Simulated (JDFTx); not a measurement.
Geometry relaxation, with input and output: ZrN

ZrN (Immm, 2 atoms in the cell), computed with Kohn-Sham DFT of a periodic cell, PBE, PseudoDojo-SR-PBE-0.5-standard, no spin polarisation (JDFTx 1.7.0 (patched build)).

The structure derives from an entry of the Crystallography Open Database. It belongs to a series of runs on one base structure; here: relaxed cell strained by 0.01 in Voigt component 4.

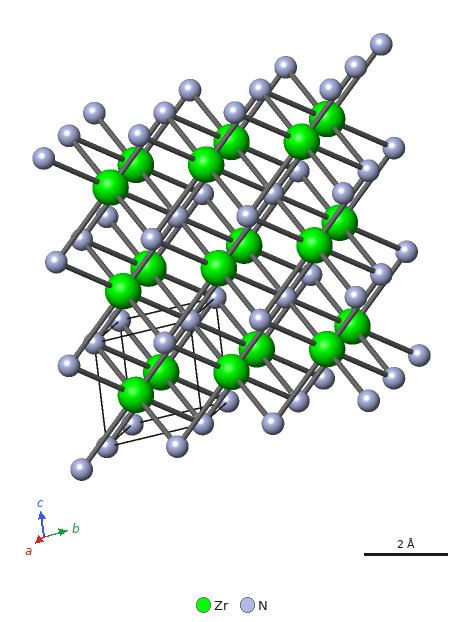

**Figure 1.** The input geometry (ball-and-stick view of the reduced cell, repeated 2 × 3 × 3, seen slightly off an axis). Near neighbours in the crystal (not all of them lie inside the picture): Zr has 6 N at 2.30 Å; N has 6 Zr at 2.30 Å.

## Summary

| quantity | value |
| --- | --- |
| outcome | converged |
| space group (tolerance 0.01 Å) | Immm (71) |
| electrons treated | 17 |
| free energy | −1563.9699 eV |
| Fermi energy | 17.646 eV |
| gap on the k-point mesh | none (metallic) |
| pressure | 0.00 GPa |
| final volume | 24.29 Å³ |
| largest force (length of the vector) | under 0.001 eV/Å |
| hardware | 1 thread of Intel Xeon (Sapphire Rapids), 16 GiB of memory available, shared host |
| wall time | 2.1 min |
| peak memory | 0.17 GiB |

The cell holds an odd number of electrons but the run has no spin polarisation.

## Input file
```
lattice \
    0.0000000000     4.3439299967     4.3439299967 \
    4.3656496467     0.0217196500     4.3439299967 \
    4.3656496467     4.3439299967     0.0217196500
coords-type Lattice
ion Zr     0.5000000100     0.5000000100     0.5000000100 1
ion N      0.0000000000     0.0000000000     0.0000000000 1

ion-species pseudo/Zr.upf
ion-species pseudo/N.upf
elec-cutoff 42 336
elec-ex-corr gga-PBE
kpoint-folding 8 8 8
elec-smearing Fermi 0.0018374661
elec-n-bands 14
electronic-SCF nIterations 100 energyDiffThreshold 1e-10
electronic-minimize nIterations 30 energyDiffThreshold 1e-7
forces-output-coords Cartesian
ionic-minimize nIterations 20 energyDiffThreshold 1e-8 knormThreshold 2e-5

dump-name run.$VAR
dump End Ecomponents EigStats BandEigs Kpoints Forces Stress
```

Launch command:
```bash
jdftx -c 1 -i ZrN.in -o ZrN.out
```

## What the program printed
```
*************** JDFTx 1.7.0 (patched build) ***************

Input parsed successfully to the following command list (including defaults):
[... the input with its defaults ...]

---------- Setting up symmetries ----------

Non-trivial transmission matrix:
[   1   0   0  ]
[  -1   1   0  ]
[   0  -1   1  ]
with reduced lattice vectors:
[     -4.343930      0.000000      4.343930  ]
[      4.343930     -4.322210      4.343930  ]
[      0.021720      4.322210      0.021720  ]

Found 8 point-group symmetries of the bravais lattice
Found 8 space-group symmetries with basis
Applied RMS atom displacement 7.54901e-08 bohrs to make symmetries exact.

---------- Initializing the Grid ----------
R =
[            0      4.34393      4.34393  ]
[      4.36565    0.0217197      4.34393  ]
[      4.36565      4.34393    0.0217197  ]
unit cell volume = 163.933
G =
[  -0.723214   0.719616   0.719616  ]
[   0.723214  -0.726849   0.726849  ]
[   0.723214   0.726849  -0.726849  ]
Minimum fftbox size, Smin = [  52  52  52  ]
Chosen fftbox size, S = [  54  54  54  ]

---------- Initializing tighter grid for wavefunction operations ----------
R =
[            0      4.34393      4.34393  ]
[      4.36565    0.0217197      4.34393  ]
[      4.36565      4.34393    0.0217197  ]
unit cell volume = 163.933
G =
[  -0.723214   0.719616   0.719616  ]
[   0.723214  -0.726849   0.726849  ]
[   0.723214   0.726849  -0.726849  ]
Minimum fftbox size, Smin = [  40  36  36  ]
Chosen fftbox size, S = [  40  40  40  ]

---------- Exchange Correlation functional ----------
Initalized PBE GGA exchange.
Initalized PBE GGA correlation.

---------- Setting up pseudopotentials ----------
Width of ionic core gaussian charges (only for fluid interactions / plotting) set to 0

Reading pseudopotential file 'pseudo/Zr.upf':
  'Zr' pseudopotential, 'PBE' functional
  Generated using ONCVPSP code by D. R. Hamann
  12 valence electrons, 4 orbitals, 6 projectors, 1001 radial grid points, with lMax = 2
    4S    l: 0   occupation:  2.0   eigenvalue: -2.003021
    4P    l: 1   occupation:  6.0   eigenvalue: -1.192945
    4D    l: 2   occupation:  2.0   eigenvalue: -0.132262
    5S    l: 0   occupation:  2.0   eigenvalue: -0.163149
  Core radius for overlap checks: 1.48 bohrs.

Reading pseudopotential file 'pseudo/N.upf':
  'N' pseudopotential, 'PBE' functional
  Generated using ONCVPSP code by D. R. Hamann
  5 valence electrons, 2 orbitals, 4 projectors, 1001 radial grid points, with lMax = 1
    2S    l: 0   occupation:  2.0   eigenvalue: -0.682907
    2P    l: 1   occupation:  3.0   eigenvalue: -0.260548
  Core radius for overlap checks: 1.31 bohrs.

Initialized 2 species with 2 total atoms.

Folded 1 k-points by 8x8x8 to 512 k-points.

---------- Setting up k-points, bands, fillings ----------
Reduced to 95 k-points under symmetry.
Computing the number of bands and number of electrons
Calculating initial fillings.
nElectrons:  17.000000   nBands: 14   nStates: 95

----- Setting up reduced wavefunction bases (one per k-point) -----
average nbasis = 2131.318 , ideal nbasis = 2131.256

---------- Setting up ewald sum ----------
Optimum gaussian width for ewald sums = 1.973472 bohr.
Real space sum over 1331 unit cells with max indices [  5  5  5  ]
Reciprocal space sum over 2197 terms with max indices [  6  6  6  ]

---------- Allocating electronic variables ----------
Initializing wave functions:  linear combination of atomic orbitals
Zr pseudo-atom occupations:   s ( 2 2 )  p ( 6 )  d ( 2 )
N pseudo-atom occupations:   s ( 2 )  p ( 3 )
	FillingsUpdate:  mu: +0.676148646  nElectrons: 17.000000
LCAOMinimize: Iter:   0  F: -57.2240454654441919  |grad|_K:  7.074e-03  alpha:  1.000e+00
	FillingsUpdate:  mu: +0.682246565  nElectrons: 17.000000
LCAOMinimize: Iter:   1  F: -57.3912166171039715  |grad|_K:  3.040e-03  alpha:  1.992e-01  linmin: -4.618e-01  cgtest:  8.730e-01
LCAOMinimize: Encountered beta<0, resetting CG.
[... 14 lines of inner loops ...]
LCAOMinimize: 	Predicted alpha/alphaT>3.000000, increasing alphaT to 8.715573e-01.
	FillingsUpdate:  mu: +0.672792888  nElectrons: 17.000000
LCAOMinimize: Iter:   7  F: -57.4204619763619135  |grad|_K:  2.965e-08  alpha:  8.706e-01  linmin:  1.304e-03  cgtest: -1.179e-02
LCAOMinimize: Converged (|Delta F|<1.000000e-06 for 2 iters).

-------- Electronic minimization -----------
Will mix electronic density at each iteration.
	FillingsUpdate:  mu: +0.672792888  nElectrons: 17.000000
	FillingsUpdate:  mu: +0.657228081  nElectrons: 17.000000
SCF: Cycle:  0   F: -57.470319719650050   dF: -4.986e-02   |Residual|: 8.919e-02   |deigs|: 2.538e-02
	FillingsUpdate:  mu: +0.652506450  nElectrons: 17.000000
SCF: Cycle:  1   F: -57.473992172228023   dF: -3.672e-03   |Residual|: 2.976e-02   |deigs|: 1.022e-02
	FillingsUpdate:  mu: +0.649916467  nElectrons: 17.000000
SCF: Cycle:  2   F: -57.474728366050108   dF: -7.362e-04   |Residual|: 1.689e-02   |deigs|: 5.852e-03
	FillingsUpdate:  mu: +0.648295314  nElectrons: 17.000000
SCF: Cycle:  3   F: -57.474828489244160   dF: -1.001e-04   |Residual|: 3.609e-03   |deigs|: 2.879e-03
	FillingsUpdate:  mu: +0.648662799  nElectrons: 17.000000
SCF: Cycle:  4   F: -57.474830042751826   dF: -1.554e-06   |Residual|: 1.831e-03   |deigs|: 7.476e-04
	FillingsUpdate:  mu: +0.648456813  nElectrons: 17.000000
SCF: Cycle:  5   F: -57.474831904271660   dF: -1.862e-06   |Residual|: 3.699e-04   |deigs|: 3.740e-04
	FillingsUpdate:  mu: +0.648472735  nElectrons: 17.000000
SCF: Cycle:  6   F: -57.474831996983745   dF: -9.271e-08   |Residual|: 1.578e-04   |deigs|: 2.569e-05
	FillingsUpdate:  mu: +0.648485295  nElectrons: 17.000000
SCF: Cycle:  7   F: -57.474832005993512   dF: -9.010e-09   |Residual|: 3.738e-05   |deigs|: 2.234e-05
	FillingsUpdate:  mu: +0.648488314  nElectrons: 17.000000
SCF: Cycle:  8   F: -57.474832007071690   dF: -1.078e-09   |Residual|: 1.242e-05   |deigs|: 6.431e-06
	FillingsUpdate:  mu: +0.648489717  nElectrons: 17.000000
SCF: Cycle:  9   F: -57.474832007215909   dF: -1.442e-10   |Residual|: 1.081e-05   |deigs|: 3.156e-06
	FillingsUpdate:  mu: +0.648488973  nElectrons: 17.000000
SCF: Cycle: 10   F: -57.474832007293138   dF: -7.723e-11   |Residual|: 1.395e-06   |deigs|: 2.597e-06
	FillingsUpdate:  mu: +0.648488975  nElectrons: 17.000000
SCF: Cycle: 11   F: -57.474832007300733   dF: -7.596e-12   |Residual|: 1.249e-06   |deigs|: 1.701e-06
SCF: Converged (|Delta E|<1.000000e-10 for 2 iters).

Setting wave functions to eigenvectors of Hamiltonian

# Stress tensor in Cartesian coordinates [Eh/a0^3]:
[  2.81024e-07            0            0  ]
[            0 -1.41402e-07  2.79555e-05  ]
[            0  2.79555e-05 -1.41402e-07  ]

# Ionic positions in lattice coordinates:
ion Zr   0.500000005000000   0.500000005000000   0.500000005000000 1
ion N   0.000000005000000   0.000000005000000   0.000000005000000 1

# Forces in Cartesian coordinates:
force Zr   0.000000000000000   0.000000000000000   0.000000000000000 1
force N   0.000000000000000   0.000000000000000   0.000000000000000 1

# Energy components:
   Eewald =      -52.1197864747582358
       EH =        6.6596487103891748
     Eloc =      -28.3984898000027499
      Enl =        4.3776173904752085
      Exc =      -13.1456410363489944
 Exc_core =        3.6479490281930973
       KE =       21.5042164012676835
-------------------------------------
     Etot =      -57.4744857807848035
       TS =        0.0003462265159298
-------------------------------------
        F =      -57.4748320073007335

IonicMinimize: Iter:   0  F: -57.474832007300733  |grad|_K:  0.000e+00
IonicMinimize: Converged (|grad|_K<2.000000e-05).

#--- Lowdin population analysis ---
# oxidation-state Zr +0.796
# oxidation-state N -0.739

Dumping 'run.eigStats' ...
	eMin: -1.175706 at state 0 ( [ +0.000000 +0.000000 +0.000000 ] spin 0 )
	HOMO: +0.647451 at state 1 ( [ +0.000000 +0.000000 +0.125000 ] spin 0 )
	mu  : +0.648489
	LUMO: +0.648645 at state 53 ( [ +0.250000 +0.375000 +0.375000 ] spin 0 )
	eMax: +1.065619 at state 94 ( [ +0.500000 +0.250000 -0.250000 ] spin 0 )
	HOMO-LUMO gap: +0.001194
	Optical gap  : +0.003043 at state 21 ( [ +0.125000 +0.000000 +0.000000 ] spin 0 )
Done!
```
